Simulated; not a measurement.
# What a change does: geometry relaxation on MgO

System: MgO (Fm-3m, 2 atoms in the cell).
Method of the first run: DFT, PBEsol, dispersion d3bj, plane waves, PAW, no spin polarisation.

The structure derives from an entry of the Crystallography Open Database. Text and figures count atoms from 1; the logs count them from 0 in places.

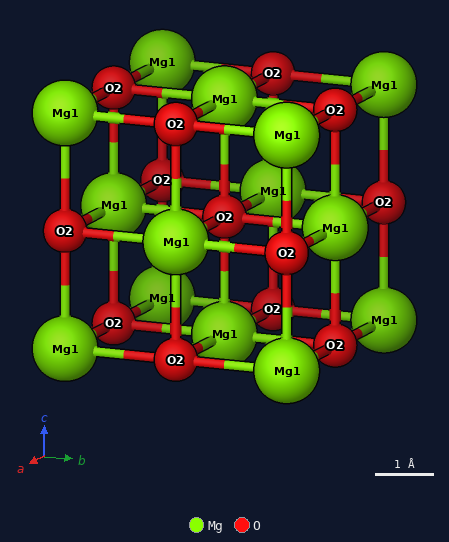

Figure 1. The starting structure (ball-and-stick view of the cell 4 times as large as that of the calculation, set on its symmetry axes, seen slightly off an axis; atoms are numbered from 1 in the order of the input).

Input, the first run:
```yaml
crystal:
  lattice:
    - [0.0, 2.1070853429, 2.1070853429]
    - [2.1070853429, 0.0, 2.1070853429]
    - [2.1070853429, 2.1070853429, 0.0]
  atoms:
    - { symbol: Mg, position: [0.0, 0.0, 0.0] }
    - { symbol: O, position: [0.5, 0.5, 0.5] }
basis:
  ecutwfc: 420
kpoints:
  mp_grid: { grid: [10, 10, 10] }
hamiltonian:
  xc: pbesol
  dispersion: d3bj
scf:
  occupations: { method: tetrahedron }
output:
  forces: true
  eigenvalues: true
  stress: true
relax:
  adjacent_minimum: "off"
  f_tol: 0.001
  max_steps: 60
  cell: { stress_tol: 0.02, p_target: 2.0 }
```

Launched with:
```bash
dft run input.yaml --threads 1 --pin off --max-ram 3072MiB --backend cpu --events-out ev --progress --plain --runs-dir out
```

Hardware: 1 thread of Intel Xeon @ 2.70GHz, 189 GiB of memory available, shared host.

Output, shortened to warnings, some set-up lines, iterations and results (the first run):
```
Warning: relax: with tetrahedron occupations the Hellmann–Feynman forces and the energy need not agree along the walk (scf.occupations.method in the input reference, under Limitations); prefer a smearing scheme for the relaxation and re-run the relaxed geometry with tetrahedron occupations for the final energies/DOS
Warning: output.forces, output.stress, relax.cell or npt_langevin: where a Kohn–Sham band that disperses or a degenerate level is filled in part under the method tetrahedron, the forces or the stress that this run publishes need not agree with its energy (scf.occupations.method in the input reference, under Limitations); prefer a smearing scheme for the forces or the stress
Basis set: ecut = 420 eV, 339 PW (Γ), exchange–correlation on 40×40×40 points (8 copies of the dense FFT grid, shifted against one another)
Symmetry: 48 space group operations
k-points: 47 of 1000
Initial density: superposition of atomic densities (neutral atoms: chi_scale 0, normalization atom), corrected by the library's trained network
[...]
SCF iter   1: F=—  HF=-2476.378651 eV  |F-HF|=—  |Δ(HF+E_count)|=         —  Δρ=1.45e-2  dr2=3.12e-2  ethr=1.77e-3  ⟨swp⟩=5.9  Hψ=3323  notcnv=0
SCF iter   2: F=—  HF=-2476.371508 eV  |F-HF|=—  |Δ(HF+E_count)|=   7.14e-3  Δρ=6.83e-3  dr2=5.67e-3  ethr=1.95e-4  ⟨swp⟩=2.0  Hψ=1269  notcnv=0
SCF iter   3: F=—  HF=-2476.369737 eV  |F-HF|=—  |Δ(HF+E_count)|=   1.77e-3  Δρ=8.53e-4  dr2=7.39e-5  ethr=3.55e-5  ⟨swp⟩=2.0  Hψ=907  notcnv=0
SCF iter   4: F=—  HF=-2476.369702 eV  |F-HF|=—  |Δ(HF+E_count)|=   3.45e-5  Δρ=1.63e-4  dr2=1.59e-6  ethr=4.62e-7  ⟨swp⟩=2.0  Hψ=1128  notcnv=0
SCF iter   5: F=—  HF=-2476.369704 eV  |F-HF|=—  |Δ(HF+E_count)|=   1.49e-6  Δρ=3.98e-5  dr2=1.98e-7  ethr=9.92e-9  ⟨swp⟩=2.4  Hψ=973  notcnv=0
[... 48 lines ...]
SCF iter   3: F=—  HF=-2476.375455 eV  |F-HF|=—  |Δ(HF+E_count)|=   2.09e-9  Δρ=5.54e-6  dr2=9.73e-10  ethr=3.82e-11  ⟨swp⟩=2.0  Hψ=892  notcnv=0
SCF iter   4: F=—  HF=-2476.375455 eV  |F-HF|=—  |Δ(HF+E_count)|=  7.57e-10  Δρ=3.74e-7  dr2=1.51e-11  ethr=6.08e-12  ⟨swp⟩=2.0  Hψ=940  notcnv=0
SCF iter   5: F=-2476.375455 eV  HF=-2476.375455 eV  |F-HF|=9.09e-13  |Δ(HF+E_count)|=    0.00e0  Δρ=1.47e-7  dr2=9.20e-13  ethr=1.00e-12  ⟨swp⟩=5.0  Hψ=2054  notcnv=0
SCF 7 converged in 5 iterations: F = -2476.375455 eV  dr2 = 9.20e-13
relax step   7: F+E_penalty+E_count = -2476.37545491 eV  Δ(F+E_penalty+E_count) = +1.830e-4 eV  max|allowed force component| = 2.884e-30 eV/Å  Δτ_max = 0.0000 Å  P = +1.990 …
basis re-selected at this cell: Δ(F+E_penalty+E_count) = +1.830e-4 eV, ΔP = -0.008 GPa vs the last step (what re-selecting the basis moved, of the pressure what is left beyond the Pulay correction that the steps carried, after the strain that the cell walked since its last selection, with what the …
SCF converged after 5 iterations
Stability not checked: this state was not tested for a lower state beside it, because cold or Methfessel-Paxton smearing, or corrected tetrahedra, fill the levels in a way that the test cannot read (fill_not_monotonic; see scf.lower_state_search)
Free energy (F): -2476.375455 eV
Harris-Foulkes:  -2476.375455 eV  (|F-HF|=9.09e-13)
Internal energy: -2476.375455 eV  (E = F + TS)
E sigma→0 (E₀):  -2476.375455 eV
Fermi energy:    8.492161 eV
--- Per-component energies (eV) ---
  E_band       = -284.126320
  E_kinetic    = 256.123348
  E_local      = -1577.055693  (includes V_loc(G=0)·N_el)
  E_nonlocal   = 143.824770
  E_hartree    = 544.178726
  E_xc         = -104.293722
  E_vxc        = -134.404894  (∫ρ·V_xc dr)
  E_paw        = -433.009455  (= ΣΔE_a)
  E_vpaw       = -60.973881  (= ΣTr[D̂ρ^β])
  E_aug_tail   = 0.002582  (compensation charges beyond the density's cutoff)
  E_ewald      = -1305.721414
  E_disp       = -0.518746  (pairwise vdW)
  E_core_change = 0.094150  (= ΣΔE_core)
  E_smearing   = -0.000000  (= −TS)
  E_closure    = 0.000000  (closes the sum)
  Σ components = -2476.375455   (vs F -2476.375455, Δ=0.00e0)
--- Forces (eV/Å), atoms counted from 1 ---
  atom   1  Mg    -0.00000000     0.00000000     0.00000000
  atom   2  O      0.00000000     0.00000000    -0.00000000
  max |Σ_I F_I| component: 4.75e-30 eV/Å
--- Stress (GPa, compression-positive) ---
        1.990414      -0.000000      -0.000000
       -0.000000       1.990414      -0.000000
       -0.000000      -0.000000       1.990414
  P = ⅓ Tr σ = 1.9904 GPa (19.904 kbar)
--- Relaxed structure (5 steps of the walk, 5 accepted, 2 SCFs on fresh bases) ---
  F+E_penalty+E_count = -2476.37545491 eV   max|allowed force component| = 2.884e-30 eV/Å   (the final SCF, on the basis selected at the relaxed cell)
  cell:  # Å, volume = 17.9888 Å³
    - [2.878885198586008e-33, 2.079652055736113, 2.079652055736113]
    - [2.079652055736113, 2.8788851985860078e-33, 2.079652055736113]
[...]
```

For the second run the input was changed thus:
```diff
-  dispersion: d3bj
-  occupations: { method: tetrahedron }
+  occupations: { method: fixed }
```

Predict how the results change.

The total energies belong to different models, so their difference says nothing on which is more stable or more accurate. The gap on the mesh goes from 5.01 to 4.74 eV. The volume per atom goes from 8.99 to 9.24 Å³. The SCF takes 28 iterations over all geometry steps against 44.

Output, shortened to warnings, some set-up lines, iterations and results (the second run):
```
Basis set: ecut = 420 eV, 339 PW (Γ), exchange–correlation on 40×40×40 points (8 copies of the dense FFT grid, shifted against one another)
Symmetry: 48 space group operations
k-points: 47 of 1000
Initial density: superposition of atomic densities (neutral atoms: chi_scale 0, normalization atom), corrected by the library's trained network
[...]
SCF iter   1: F=—  HF=-2475.881017 eV  |F-HF|=—  |Δ(HF+E_count)|=         —  Δρ=1.46e-2  dr2=3.17e-2  ethr=1.77e-3  ⟨swp⟩=4.6  Hψ=2941  notcnv=0  defer=84
SCF iter   2: F=—  HF=-2475.873305 eV  |F-HF|=—  |Δ(HF+E_count)|=   7.71e-3  Δρ=6.95e-3  dr2=5.91e-3  ethr=1.98e-4  ⟨swp⟩=2.1  Hψ=1156  notcnv=0  defer=92
SCF iter   3: F=—  HF=-2475.871437 eV  |F-HF|=—  |Δ(HF+E_count)|=   1.87e-3  Δρ=8.59e-4  dr2=7.02e-5  ethr=3.69e-5  ⟨swp⟩=2.0  Hψ=794  notcnv=0  defer=92
SCF iter   4: F=—  HF=-2475.871403 eV  |F-HF|=—  |Δ(HF+E_count)|=   3.35e-5  Δρ=1.38e-4  dr2=1.64e-6  ethr=4.39e-7  ⟨swp⟩=2.0  Hψ=777  notcnv=0  defer=71
SCF iter   5: F=-2475.871404 eV  HF=-2475.871405 eV  |F-HF|=3.95e-8  |Δ(HF+E_count)|=   1.08e-6  Δρ=2.03e-5  dr2=3.00e-8  ethr=1.03e-8  ⟨swp⟩=2.4  Hψ=821  notcnv=0  defer=61
[... 30 lines ...]
SCF iter   3: F=—  HF=-2475.869974 eV  |F-HF|=—  |Δ(HF+E_count)|=  6.52e-10  Δρ=7.15e-7  dr2=7.21e-11  ethr=5.96e-12  ⟨swp⟩=2.4  Hψ=914  notcnv=0  defer=68
SCF iter   4: F=—  HF=-2475.869974 eV  |F-HF|=—  |Δ(HF+E_count)|=  6.82e-12  Δρ=3.09e-7  dr2=5.29e-12  ethr=1.00e-12  ⟨swp⟩=2.0  Hψ=893  notcnv=0  defer=68
SCF iter   5: F=-2475.869974 eV  HF=-2475.869974 eV  |F-HF|=1.36e-12  |Δ(HF+E_count)|=  1.82e-12  Δρ=1.73e-7  dr2=2.89e-12  ethr=1.00e-12  ⟨swp⟩=7.1  Hψ=2776  notcnv=0
SCF 6 converged in 5 iterations: F = -2475.869974 eV  dr2 = 2.89e-12
relax step   6: F+E_penalty+E_count = -2475.86997374 eV  Δ(F+E_penalty+E_count) = -7.262e-10 eV  max|allowed force component| = 5.834e-30 eV/Å  Δτ_max = 0.0000 Å  P = +1.998 …
basis re-selected at this cell: Δ(F+E_penalty+E_count) = -7.262e-10 eV, ΔP = -0.001 GPa vs the last step (what re-selecting the basis moved, of the pressure what is left beyond the Pulay correction that the steps carried, after the strain that the cell walked since its last selection, with what the …
SCF converged after 5 iterations
Free energy (F): -2475.869974 eV
Harris-Foulkes:  -2475.869974 eV  (|F-HF|=1.36e-12)
Internal energy: -2475.869974 eV  (E = F + TS)
E sigma→0 (E₀):  -2475.869974 eV
Fermi energy:    8.149529 eV
--- Per-component energies (eV) ---
  E_band       = -289.835690
  E_kinetic    = 255.307495
  E_local      = -1594.099008  (includes V_loc(G=0)·N_el)
  E_nonlocal   = 143.769518
  E_hartree    = 550.203791
  E_xc         = -104.022723
  E_vxc        = -134.041196  (∫ρ·V_xc dr)
  E_paw        = -433.065427  (= ΣΔE_a)
  E_vpaw       = -61.182546  (= ΣTr[D̂ρ^β])
  E_aug_tail   = 0.002512  (compensation charges beyond the density's cutoff)
  E_ewald      = -1294.060282
  E_core_change = 0.094150  (= ΣΔE_core)
  E_smearing   = -0.000000  (= −TS)
  E_closure    = 0.000000  (closes the sum)
  Σ components = -2475.869974   (vs F -2475.869974, Δ=0.00e0)
--- Forces (eV/Å), atoms counted from 1 ---
  atom   1  Mg    -0.00000000    -0.00000000    -0.00000000
  atom   2  O      0.00000000    -0.00000000    -0.00000000
  max |Σ_I F_I| component: 1.15e-29 eV/Å
--- Stress (GPa, compression-positive) ---
        1.998116      -0.000000      -0.000000
       -0.000000       1.998116      -0.000000
       -0.000000      -0.000000       1.998116
  P = ⅓ Tr σ = 1.9981 GPa (19.981 kbar)
--- Relaxed structure (4 steps of the walk, 4 accepted, 2 SCFs on fresh bases) ---
  F+E_penalty+E_count = -2475.86997374 eV   max|allowed force component| = 5.834e-30 eV/Å   (the final SCF, on the basis selected at the relaxed cell)
  cell:  # Å, volume = 18.4795 Å³
    - [-8.662132455922502e-34, 2.0983923702179794, 2.0983923702179794]
    - [2.0983923702179794, 1.9107645123358464e-34, 2.0983923702179794]
    - [2.0983923702179794, 2.0983923702179794, 6.369215041119487e-34]
  atoms:
    - { symbol: Mg, position: [4.7605499990809866e-37, -7.140824998528932e-37, -9.52109999804399e-37] }
    - { symbol: O, position: [0.5, 0.5, 0.5] }
```

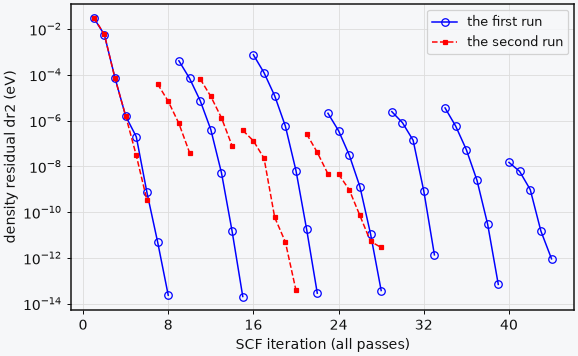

Figure 2. Convergence of the two runs: density residual dr2 against the SCF iteration. A break in a curve parts two SCF passes. The first run takes 44 iterations in all, and the second run takes 28.

The two runs side by side:

| quantity | the first run | the second run |
| --- | --- | --- |
| outcome | converged | converged |
| free energy per atom (eV) | −1238.1877 | −1237.9350 |
| gap on the mesh (eV) | 5.01 | 4.74 |
| pressure (GPa) | 1.99 | 2.00 |
| volume per atom (Å³) | 8.99 | 9.24 |
| largest force (eV/Å) | 0.000 | 0.000 |
| SCF iterations | 44 | 28 |
| irreducible k-points | 47 | 47 |
| wall time (shared host) | 6.8 s | 5.7 s |
